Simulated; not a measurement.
Take the following structure.

```cif
data_structure
_symmetry_space_group_name_H-M 'P 1'
_symmetry_Int_Tables_number 1
_cell_length_a 4.3135
_cell_length_b 4.3135
_cell_length_c 22.9771
_cell_angle_alpha 90.000
_cell_angle_beta 90.000
_cell_angle_gamma 120.000
_cell_volume 370.24
loop_
_atom_site_label
_atom_site_type_symbol
_atom_site_fract_x
_atom_site_fract_y
_atom_site_fract_z
_atom_site_occupancy
Rb1 Rb 0.00000 0.00000 0.00000 1
La1 La 0.66667 0.33333 0.83333 1
S1 S 0.00000 0.00000 0.76696 1
S2 S 0.33333 0.66667 0.89970 1
Rb2 Rb 0.66667 0.33333 0.33333 1
La2 La 0.33333 0.66667 0.16667 1
S3 S 0.66667 0.33333 0.10030 1
S4 S 0.00000 0.00000 0.23304 1
Rb3 Rb 0.33333 0.66667 0.66667 1
La3 La 0.00000 0.00000 0.50000 1
S5 S 0.33333 0.66667 0.43363 1
S6 S 0.66667 0.33333 0.56637 1
```

**What would you see if this were drawn?**

It has the composition RbLaS2. The symmetry is that of R-3m (No. 166), on a rhombohedral (trigonal R) lattice. Type of structure: α-NaFeO₂ type. With Z = 3, the cell contains 3 Rb, 3 La, 6 S. Around each Rb lie six S in a distorted octahedral arrangement at 3.39 Å. The La atoms are each bonded to six S in a distorted octahedral arrangement at 2.92 Å. S bonds to three La and three Rb in a distorted octahedral arrangement (2.92 Å to La, 3.39 Å to Rb). With all bonds counted the structure is a three-dimensional framework. Leaving out the bonds to Rb, what remains is LaS2 layers parallel to (001).

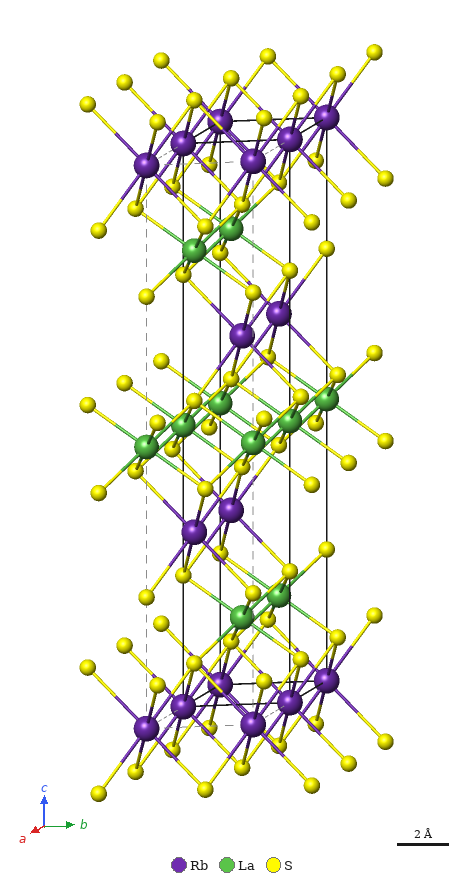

An orthographic ball-and-stick view of the structure, slightly off an axis. The drawing covers 2×1×1 cells, and the solid lines enclose one conventional unit cell. A few atoms beyond the faces are included. Colours: rubidium purple, lanthanum green, sulfur yellow.

The initial geometry was a structure listed in the Materials Project. Earlier steps of the study may have refined or changed the cell and positions. It was the input of a calculation with the program.

Run time: the run behind this (4 atoms in its input) needed 78 s (wall time) on one thread of Arm Neoverse V2. The command was `dft run input.yaml --threads 1 --pin off --max-ram 4096MiB --backend cpu --events-out ev --progress --plain --runs-dir out`. The host was shared with other jobs. The program was a development build.
